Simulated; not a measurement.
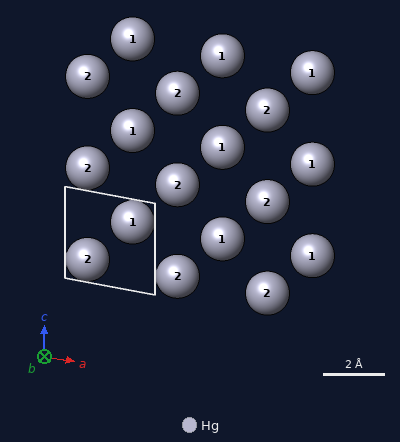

Figure 1. The structure as given in the input (spheres-only view of the cell of the calculation, repeated 3 × 1 × 3, along the b axis; atoms are numbered from 1 in the order of the input).

## Hg: band-structure calculation

The run: band-structure calculation of Hg (2 atoms in the cell). Method and program: DFT, PBE, plane waves, PAW, no spin polarisation.

The structure derives from a Materials Project entry. The geometry comes from this level: r2scan-rvv10. Figures and captions count atoms from 1; the log counts them from 0 in places.

### Input
```yaml
crystal:
  lattice:
    - [2.9929184076, 0.0, 0.5030871254]
    - [0.0, 5.4873317671, 0.0]
    - [-1.0450040493, 0.0, 2.8492808733]
  atoms:
    - { symbol: Hg, position: [0.749894716, 0.25, 0.7503329663] }
    - { symbol: Hg, position: [0.250105284, 0.75, 0.2496670337] }
kpoints:
  mp_grid: { grid: [8, 6, 8] }
  band_path:
    path:
      - [0.0, 0.0, 0.0]
      - [0.0, -0.5, 0.0]
      - [0.5, -0.5, -3.091566846187e-17]
      - [0.5, 0.0, -3.091566846187e-17]
      - [0.0, 0.0, 0.0]
      - [0.5, 0.0, -0.5]
      - [0.5, -0.5, -0.5]
      - [0.0, -0.5, 0.0]
      - [-4.944492063912e-17, -0.5, -0.5]
      - [-4.944492063912e-17, 0.0, -0.5]
      - [0.0, 0.0, 0.0]
    npoints: 10
hamiltonian:
  xc: pbe
scf:
  occupations: { method: fermi_dirac, width: 0.02 }
  n_extra_bands: 4
output:
  forces: true
  stress: true
  eigenvalues: true
  write_density: true
  write_potential: true
  elf: true
  volumetric_format: npy
```

Machine: 2 threads of Arm Neoverse V1, 24 GiB of memory available, shared host.

Run as:
```bash
dft run input.yaml --threads 2 --pin off --max-ram 2211MiB --backend cpu --events-out ev --progress --plain --runs-dir out
```

### The program's output
```
scf.n_extra_bands = 4 over 20 filled bands (N_el = 40.0): the run solves 24 bands
Engine: dft, aarch64-unknown-linux-gnu
Pseudopotentials: kind: paw
Pseudopotential: Hg, paw, valence charge 20, recommended cutoff 420 eV (normal), Hg.paw
Functional definition: PBE
  parameter kappa = 0.804
  parameter beta = 0.06672455060314922
  exchange = pbe_x(kappa = kappa, mu = beta*pi^2/3)
  correlation = pbe_c(beta = beta)
Crystal: 2 atoms, lattice volume = 49.679 Å³
Basis set: ecut = 420 eV, 951 PW (Γ), exchange–correlation on 48×80×48 points (8 copies of the dense FFT grid, shifted against one another)
Bands: 24, of which v1, the nominal top of the filled ones, is band 20 counted from 1 (19 counted from 0)
Symmetry: 4 space group operations
Space group: P21/m (ITA 11), of the structure as read, at distance tolerance 3.7e-5 Å
k-points: 136 of 384
Non-local potential: Hg, projectors of the file, l = 0: 3, l = 1: 2, l = 2: 2, l = 3: 1
PAW form: soft (Blöchl's): semilocal exchange-correlation on the pseudo side does not see the compensation charge
PAW one-centre angular grid: Hg, 590 points (default); XC on 64 Gauss nodes
Initial density: superposition of atomic densities (neutral atoms: chi_scale 0, normalization atom), corrected by the library's trained network
Initial wavefunctions: pseudopotential atomic-orbital guess
Functional: x = pbe(κ = 0.804, μ = 0.2195149727645171), c = pbe(β = 0.06672455060314922)
SCF iter   1: F=—  HF=-27626.846897 eV  |F-HF|=—  |Δ(HF+E_count)|=         —  Δρ=9.42e-4  dr2=2.96e-4  ethr=1.77e-3  ⟨swp⟩=5.5  Hψ=12846  notcnv=0
preconditioner: auto → none  [insulator: Δε(μ)=0.125 eV  Ē_g=11.215 eV  σ=0.020 eV  W_gap=0.50  n_scr=16 (ndim 8)  ℏωp=25.8 eV  f_vac=0.000  D(μ)=0.35/eV (n_scr^D=0)  ε∞_Penn≈6.3]
SCF iter   2: F=—  HF=-27626.848094 eV  |F-HF|=—  |Δ(HF+E_count)|=   1.20e-3  Δρ=4.29e-4  dr2=5.00e-5  ethr=7.39e-7  ⟨swp⟩=2.7  Hψ=7919  notcnv=0
SCF iter   3: F=—  HF=-27626.848119 eV  |F-HF|=—  |Δ(HF+E_count)|=   2.47e-5  Δρ=1.08e-4  dr2=4.95e-6  ethr=1.25e-7  ⟨swp⟩=2.0  Hψ=4927  notcnv=0
SCF iter   4: F=—  HF=-27626.848119 eV  |F-HF|=—  |Δ(HF+E_count)|=   1.35e-7  Δρ=2.84e-5  dr2=2.10e-7  ethr=1.24e-8  ⟨swp⟩=2.0  Hψ=4891  notcnv=0
iter 5 did not close the SCF: its close was put off for the readings that it lacked (scf_convergence_deferred on its scf_iter line)
SCF iter   5: F=-27626.848119 eV  HF=-27626.848119 eV  |F-HF|=2.23e-8  |Δ(HF+E_count)|=   1.60e-7  Δρ=8.03e-6  dr2=2.90e-8  ethr=5.25e-10  ⟨swp⟩=2.0  Hψ=5715  notcnv=0
SCF iter   6: F=-27626.848119 eV  HF=-27626.848119 eV  |F-HF|=7.64e-10  |Δ(HF+E_count)|=   7.88e-9  Δρ=1.76e-6  dr2=1.19e-9  ethr=7.24e-11  ⟨swp⟩=5.2  Hψ=17352  notcnv=0
SCF 1 converged in 6 iterations: F = -27626.848119 eV  dr2 = 1.19e-9
  greatest PAW one-centre occupation: 1.000 electrons in one spin orbital (limit 2), on the Hg atom at site 1 (counted from 0), in its partial waves of l = 0
```

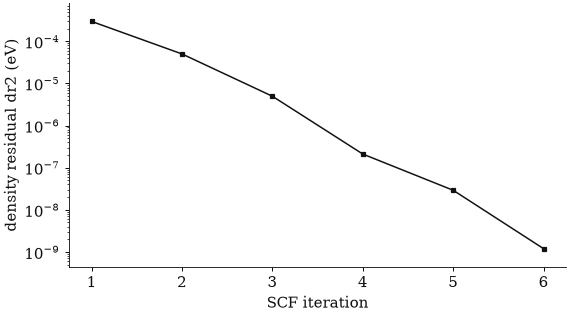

Figure 2. Convergence of the self-consistent field: density residual dr2 against the SCF iteration. The residual falls at every step.

```
NSCF: frozen V_eff on 101 k-points
SCF converged after 6 iterations
Free energy (F): -27626.848119 eV
Harris-Foulkes:  -27626.848119 eV  (|F-HF|=7.64e-10)
Internal energy: -27626.847695 eV  (E = F + TS)
E sigma→0 (E₀):  -27626.847907 eV
Entropy (-TS):   -0.000424 eV (-0.212 meV/atom)
Fermi energy:    13.946754 eV
--- Per-component energies (eV) ---
  E_band       = -808.136467
  E_kinetic    = 1209.625350
  E_local      = -5168.599936  (includes V_loc(G=0)·N_el)
  E_nonlocal   = 144.609819
  E_hartree    = 2208.881250
  E_xc         = -441.650664
  E_vxc        = -525.571705  (∫ρ·V_xc dr)
  E_paw        = -19889.988813  (= ΣΔE_a)
  E_vpaw       = -885.961896  (= ΣTr[D̂ρ^β])
  E_aug_tail   = 0.001826  (compensation charges beyond the density's cutoff)
  E_ewald      = -5689.726527
  E_smearing   = -0.000424  (= −TS)
  E_closure    = 0.000000  (closes the sum)
  Σ components = -27626.848119   (vs F -27626.848119, Δ=0.00e0)
--- Forces (eV/Å), atoms counted from 1 ---
  atom   1  Hg    -0.00006584     0.00000000    -0.00006006
  atom   2  Hg     0.00006584    -0.00000000     0.00006006
  max |Σ_I F_I| component: 0.00e0 eV/Å
--- Stress (GPa, compression-positive) ---
        3.129224       0.000000       0.010966
        0.000000       2.965741      -0.000000
        0.010966      -0.000000       3.142694
  P = ⅓ Tr σ = 3.0792 GPa (30.792 kbar)
--- Band table (eV; the first three rows and the last of 136) ---
  k-point 0: bands = ["-100.8207", "-100.8202", "-49.2667", "-49.2523", "-49.2510", "-49.2498", "-49.2496", "-49.2470", "5.1870", "5.9584", "6.0592", "6.3722", "6.8987", "7.2171", "7.6020", "7.8987", "7.9564", "7.9662", "8.1189", "11.5613", "12.3283", "23.4538", "23.6308", "26.5390"]
  k-point 1: bands = ["-100.8205", "-100.8201", "-49.2656", "-49.2576", "-49.2550", "-49.2512", "-49.2500", "-49.2477", "5.4909", "6.0505", "6.2585", "6.4903", "6.9698", "7.1793", "7.5598", "7.7562", "7.8386", "7.8933", "8.0318", "11.6566", "12.8946", "21.2573", "23.8767", "26.1221"]
  k-point 2: bands = ["-100.8201", "-100.8198", "-49.2719", "-49.2699", "-49.2627", "-49.2507", "-49.2500", "-49.2473", "6.0719", "6.1464", "6.8463", "6.8502", "7.0090", "7.2678", "7.4342", "7.5569", "7.7132", "7.7501", "7.9630", "12.0456", "14.2915", "17.8786", "22.3874", "23.7084"]
  k-point 135: bands = ["-100.8183", "-100.8183", "-49.2965", "-49.2965", "-49.2795", "-49.2795", "-49.2520", "-49.2520", "6.3355", "6.3355", "6.8179", "6.8179", "7.0776", "7.0776", "7.6508", "7.6508", "8.5578", "8.5578", "14.9466", "14.9466", "15.6032", "15.6032", "18.4664", "18.4664"]
```

### File rho_z.tsv
```
# z_ang	rho[e/angstrom^3]
# format = dft-planar-average/11
# lattice	2.992918408	0.000000000	0.503087125
# lattice	0.000000000	5.487331767	0.000000000
# lattice	-1.045004049	0.000000000	2.849280873
# sites	2
# site	80	1.460272711	1.371832942	2.515171747
# site	80	0.487641647	4.115498825	0.837196252
0.000000	4.611624e-1
0.126453	5.094184e-1
0.252906	6.374734e-1
0.379359	8.074039e-1
0.505812	9.768285e-1
0.632265	1.103004e0
0.758717	1.149443e0
0.885170	1.101372e0
1.011623	9.739780e-1
1.138076	8.039167e-1
1.264529	6.338736e-1
1.390982	5.059027e-1
1.517435	4.576798e-1
1.643888	5.059027e-1
1.770341	6.338736e-1
1.896794	8.039167e-1
2.023247	9.739780e-1
2.149699	1.101372e0
2.276152	1.149443e0
2.402605	1.103004e0
2.529058	9.768285e-1
2.655511	8.074039e-1
2.781964	6.374734e-1
2.908417	5.094184e-1
```

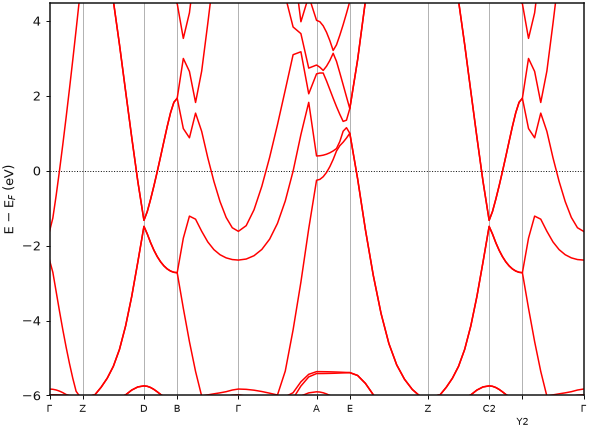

Figure 3. Band structure along Γ–Z–D–B–Γ–A–E–Z–C2–Y2–Γ, with energies from the Fermi level. Bands cross the Fermi level: a metal at this level of theory.

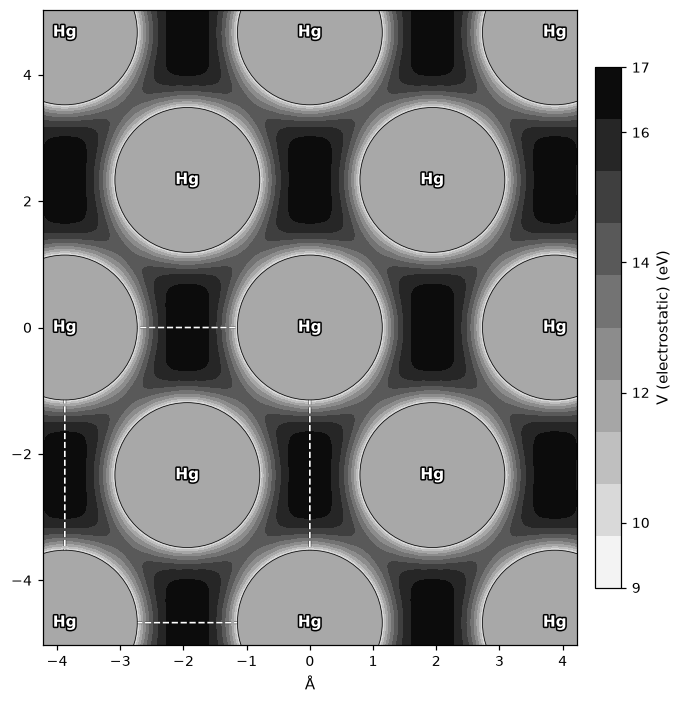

Figure 4. Electrostatic potential (local pseudopotential plus Hartree) felt by an electron on the (001) plane of the conventional cell. Grey discs, where drawn, cover atomic cores. The plane passes through Hg nuclei. Outside the cores the potential energy rises away from the atoms and is highest about 1.9 Å from the nearest atoms; outside the discs it spans about 8 eV, and its zero is arbitrary. The plotted fields are those of the smooth pseudo-waves, so they aren't physical inside the PAW spheres.

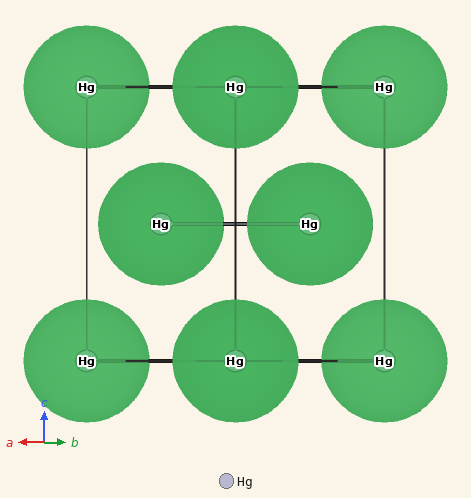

Figure 5. Isosurface of the valence charge density (pseudo) at 0.3 e/Å³ (green), seen along [110]. Sticks mark near contacts. The outline is the cell set on symmetry axes. At this value the density breaks into separate islands; it holds about 90 % of the electrons treated as valence (semicore included). It is pinched off along the Hg–Hg (3.03 Å) contacts. On the grid the lowest density along these lines, outside the cores, is 0.22 e/Å³ (Hg–Hg, 3.03 Å).

### Key numbers

| quantity | value |
| --- | --- |
| outcome | converged |
| space group (tolerance 0.01 Å) | Fmmm (69) |
| electrons treated | 40 |
| free energy | −27626.8481 eV |
| Fermi energy | 13.947 eV |
| band gap | none (metallic) |
| pressure | 3.08 GPa |
| largest force (length of the vector) | under 0.001 eV/Å |
| wall time | 5.4 s (CPU time 11 s) |
| peak memory | 0.39 GiB |

### Remarks

Spin–orbit coupling is left out, which matters for Hg.
